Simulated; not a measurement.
The structure in question:

```xyz
4
Lattice="3.2089 0.0000 0.0000 0.0000 3.2089 0.0000 0.0000 0.0000 4.5380" Properties=species:S:1:pos:R:3 pbc="T T T"
B     0.0000    0.0000    0.0000
P     0.0000    1.6044    0.9095
B     1.6044    1.6044    2.2690
P     1.6044    0.0000    3.1785
```

Question: Characterise the structure given above.

Answer: Chemical formula BP. The structure has Imm2 (No. 44) symmetry and a body-centred orthorhombic lattice. With Z = 2, the cell contains 2 B, 2 P. About every B there are four P in a distorted tetrahedral arrangement at 1.84 to 2.10 Å. Each P atom is coordinated by four B in a distorted tetrahedral arrangement at 1.84 to 2.10 Å. The bonds build a three-dimensional framework.

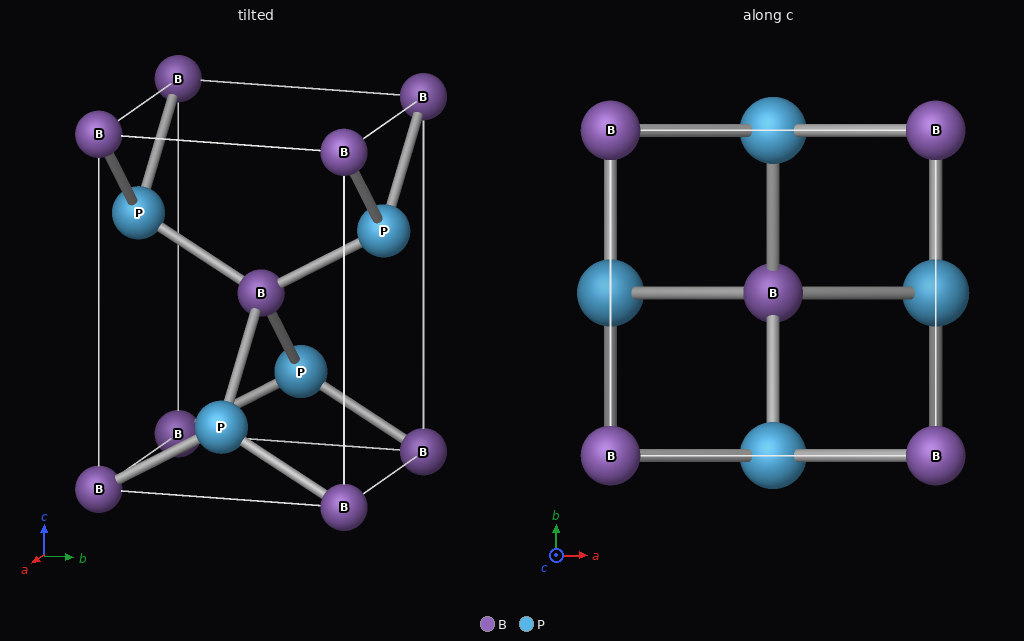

View slightly off an axis and along the c axis, drawn as a ball-and-stick model. The conventional unit cell is drawn as a box.

The initial geometry was a structure as deposited in the Crystallography Open Database. The cell was then strained or its atoms displaced on purpose. The program was used for an electronic-structure calculation on it.

At this level of theory the cell isn't at rest (compressed, at 4 GPa and force components up to 4.1 eV/Å), so its distances can differ from those at equilibrium, the more so the softer the solid.

Time and hardware: the r2SCAN single point behind this (2 atoms in its input) needed 5.4 s on one thread (processor not recorded). The program was a development build.
